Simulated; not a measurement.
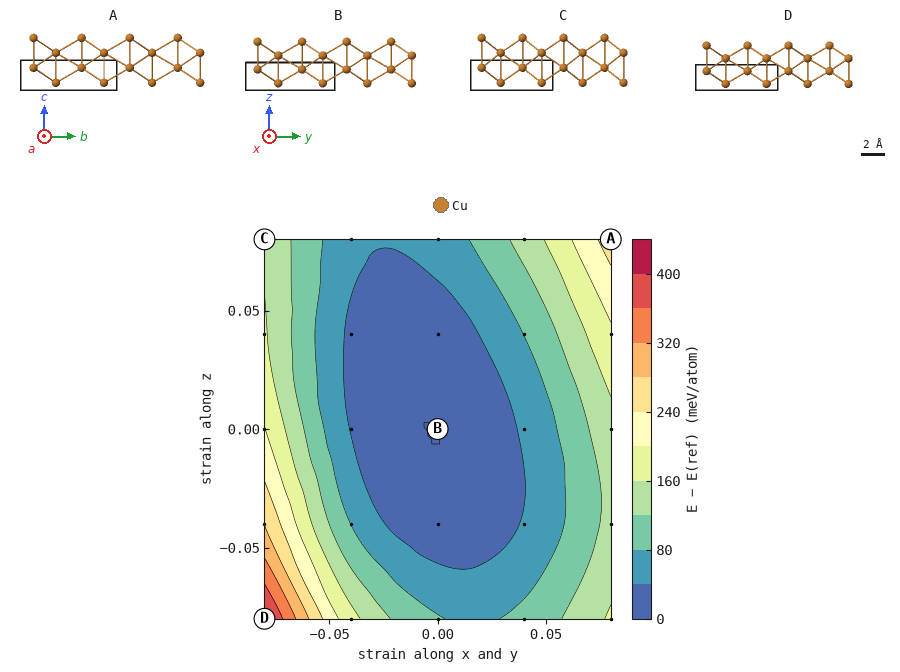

Solid Cu (Cmcm): the cell is strained equally along x and y and separately along z, with the atoms kept at their fractional coordinates. x, y and z are the Cartesian axes of the input. The map is interpolated between the computed points (dots). The lettered frames are marked on it. A ball-and-stick model of the conventional cell (2 times the calculation's cell), repeated 1 × 1 × 1 with one cell outlined, repeated 2 × 2 × 2 with one cell outlined, seen along the a axis. Lengths and directions refer to the drawn axes.

These are results of DFT PBEsol, scalar-relativistic, plane waves, PAW, not measurements. Set-up: plane-wave cutoff 420 eV; k-point mesh 20 × 20 × 20; occupations gaussian; smearing width 0.15 eV; no spin polarisation. Energies (free energies at the smearing named) are counted from the cell as listed in its source, which wasn't relaxed.

What does the map show?

Answer. In pairs of (strain along x and y; strain along z): the lowest computed point lies at (0.000, 0.000) (0 meV/atom), the highest at (−0.080, −0.080) (414 meV/atom). The valley is tilted: raising the in-plane strain is made harder by raising the strain along z. Over the ranges scanned the energy rises more along the first axis, the in-plane strain. The pressure runs from −20.1 GPa at (0.080, 0.080) to 66.4 GPa at (−0.080, −0.080). The frames lie at A (0.080, 0.080): 259 meV/atom, B (0.000, 0.000): 0 meV/atom, C (−0.080, 0.080): 153 meV/atom, D (−0.080, −0.080): 414 meV/atom.

Run times: 25 of the runs behind this (PBEsol single point; inputs of 2 atoms) took 23 to 53 s of wall time each (median 35 s), on one thread of Intel Xeon at 2.7 GHz. Launch command: `dft run input.yaml --threads 1 --pin off --max-ram 2560MiB --backend cpu --events-out ev --progress --plain --runs-dir out`. The hosts were shared, and the program was a development build.
